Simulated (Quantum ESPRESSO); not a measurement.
# A series of single points on PbSe

System: PbSe (2 atoms in the cell).
Method: Kohn-Sham DFT of a periodic cell, AM05, spin-orbit coupling, PseudoDojo 0.4 FR PBE standard, no spin polarisation (Quantum ESPRESSO 7.5).

The 7 runs differ only in the geometry, by an even scaling of the cell at fixed fractional positions. The structure derives from an entry of the Crystallography Open Database.

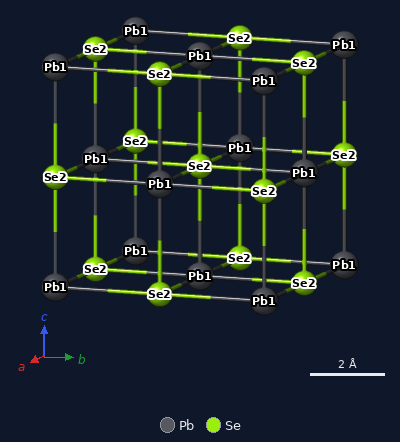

Figure 1. The structure of run 4 (ball-and-stick view of the cell 4 times as large as that of the calculation, set on its symmetry axes, seen slightly off an axis; atoms are numbered from 1 in the order of the input).

## Input of run 4
```
&CONTROL
  calculation = 'scf'
  prefix = 'pwscf'
  outdir = './tmp'
  pseudo_dir = './pseudo'
  tprnfor = .true.
  tstress = .true.
  disk_io = 'nowf'
/
&SYSTEM
  ibrav = 0
  nat = 2
  ntyp = 2
  ecutwfc = 86
  nbnd = 44
  input_dft = 'XC-000I-000I-120L-135L-000I-000I'
  occupations = 'smearing'
  smearing = 'fd'
  degauss = 0.00367493
  noncolin = .true.
  lspinorb = .true.
/
&ELECTRONS
  conv_thr = 4d-10
  electron_maxstep = 120
  mixing_beta = 0.5
/
ATOMIC_SPECIES
Pb   207.2000 Pb.upf
Se    78.9710 Se.upf
CELL_PARAMETERS angstrom
   0.0000000000    3.0606500000    3.0606500000
   3.0606500000    0.0000000000    3.0606500000
   3.0606500000    3.0606500000    0.0000000000
ATOMIC_POSITIONS crystal
Pb     0.0000000000    0.0000000000    0.0000000000
Se     0.5000000000    0.5000000000    0.5000000000
K_POINTS automatic
6 6 6 0 0 0
```

Command:
```bash
OMP_NUM_THREADS=1 pw.x -in pw.in > pw.out
```

Lattice vectors (Å) and fractional positions of run 4:
```
   0.000000    3.060650    3.060650
   3.060650    0.000000    3.060650
   3.060650    3.060650    0.000000
Pb  0.000000  0.000000  0.000000
Se  0.500000  0.500000  0.500000
```

Run 5 differs from it as follows:
```diff
-   0.0000000000    3.0606500000    3.0606500000
-   3.0606500000    0.0000000000    3.0606500000
-   3.0606500000    3.0606500000    0.0000000000
+   0.0000000000    3.0809197960    3.0809197960
+   3.0809197960    0.0000000000    3.0809197960
+   3.0809197960    3.0809197960    0.0000000000
```

## Results, with one run withheld

| run | volume per atom (Å³) | free energy per atom, from the lowest run given (meV) | pressure (GPa) | gap on the mesh (eV) |
| --- | --- | --- | --- | --- |
| 1 | 26.951 | 11.23 | 2.78 | 0.45 |
| 2 | 27.524 | 3.50 | 1.53 | 0.37 |
| 3 | 28.097 | 0.00 | 0.42 | 0.29 |
| 4 | 28.671 | 0.25 | −0.56 | 0.22 |
| 5 | 29.244 | ? | ? | ? |
| 6 | 29.818 | 10.33 | −2.21 | 0.10 |
| 7 | 30.391 | 19.45 | −2.89 | 0.04 |

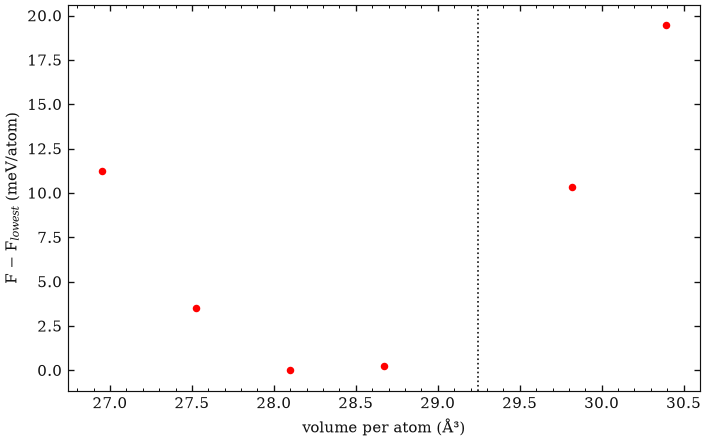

Figure 2. Free energy per atom of the runs given; the dotted line marks run 5.

Estimate the energy of run 5 from the others.

A cubic polynomial in V^(−2/3) (the Birch–Murnaghan form), fitted to the 6 runs given, misses them by under 0.01 meV per atom. With x = V^(−2/3) − 0.10710 Å⁻², it reads F = −0.13602 − 803.49 x + 8.3924e+05 x² + 3.8162e+06 x³ (meV per atom). At run 5 it gives 3.81 meV per atom, and the run itself gives 3.82. The slope of the fit gives a pressure −dF/dV of −1.42 GPa there, and the run prints −1.44 GPa. The fit has its minimum at 28.341 Å³ per atom, where V d²F/dV² gives 49.1 GPa: the bulk modulus at this level, since symmetry fixes the shape and the positions. The gap on the mesh goes, without turning, from 0.45 eV in run 1 to 0.04 eV in run 7; run 5 has 0.16 eV. These are gaps of this functional on this mesh, which can miss the band edges; they aren't the measured gap.

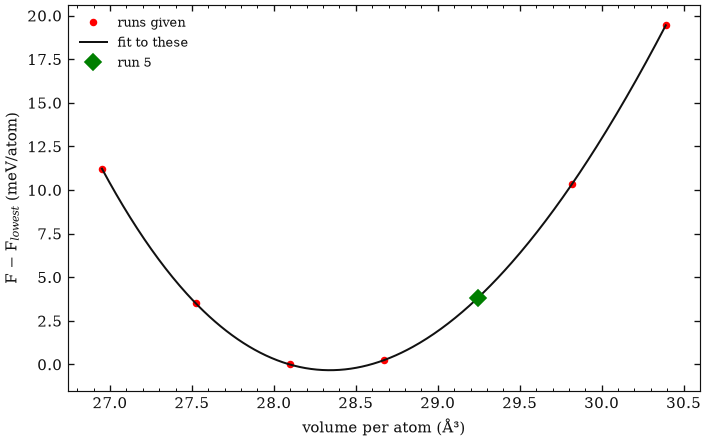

Figure 3. The fit and the withheld run.

## Some lines of the output (run 5)
```
[...]
     unit-cell volume          =     394.7006 (a.u.)^3
     number of k points=    16  Fermi-Dirac smearing, width (Ry)=  0.0037
     total energy              =    -381.78973312 Ry
     total energy              =    -381.80699888 Ry
     total energy              =    -381.80889181 Ry
     total energy              =    -381.80896179 Ry
     total energy              =    -381.80896697 Ry
     total energy              =    -381.80896757 Ry
     total energy              =    -381.80896759 Ry
     the Fermi energy is     8.9736 ev
!    total energy              =    -381.80896759 Ry
     The total energy is F=E-TS. E is the sum of the following terms:
     Computing stress (Cartesian axis) and pressure
          total   stress  (Ry/bohr**3)                   (kbar)     P=      -14.36
```

Notes: Also noted for this run: potentials made for another functional. Points of doubt noted for this run: potentials made for another functional.

Timing: 7 timed runs behind this (AM05 single point with spin-orbit coupling; inputs of 2 atoms) took 2 to 2.8 min of wall time each (median 2.5 min), on one thread of Arm Neoverse V1. The hosts were shared, so the times are rough.
